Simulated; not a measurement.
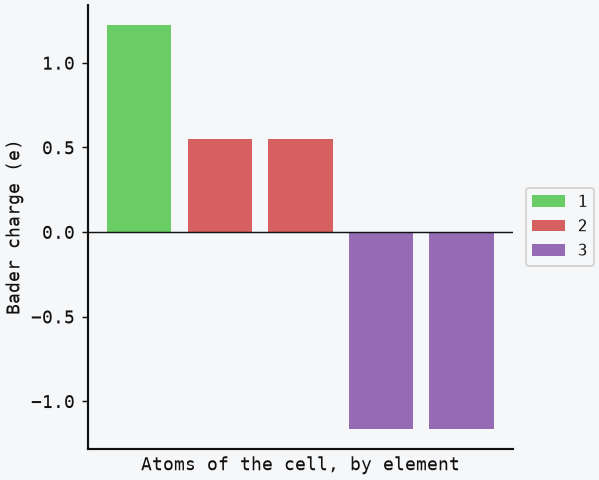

Bader charges of the atoms (positive: electrons lost).

Calculation on NiH$_{2}$O$_{2}$, space group P-3m1, 5 atoms in the cell.

DFT PBE+D3(BJ), scalar-relativistic, plane waves, PAW, spin-polarised, 12×12×6 k mesh, 420 eV cutoff, Gaussian smearing of 0.02 eV.

> Which number is which element?

1 is Ni; 2 is H; 3 is O. The Bader charges are Ni +1.22 e, H +0.55 e and O −1.16 e.

Cost: the run behind this (5 atoms in its input, 2 SCF iterations) took 6.4 min (wall time) on one thread of Arm Neoverse V1, with a peak memory of 1.4 GiB. The host was shared with other jobs. The program was a development build.
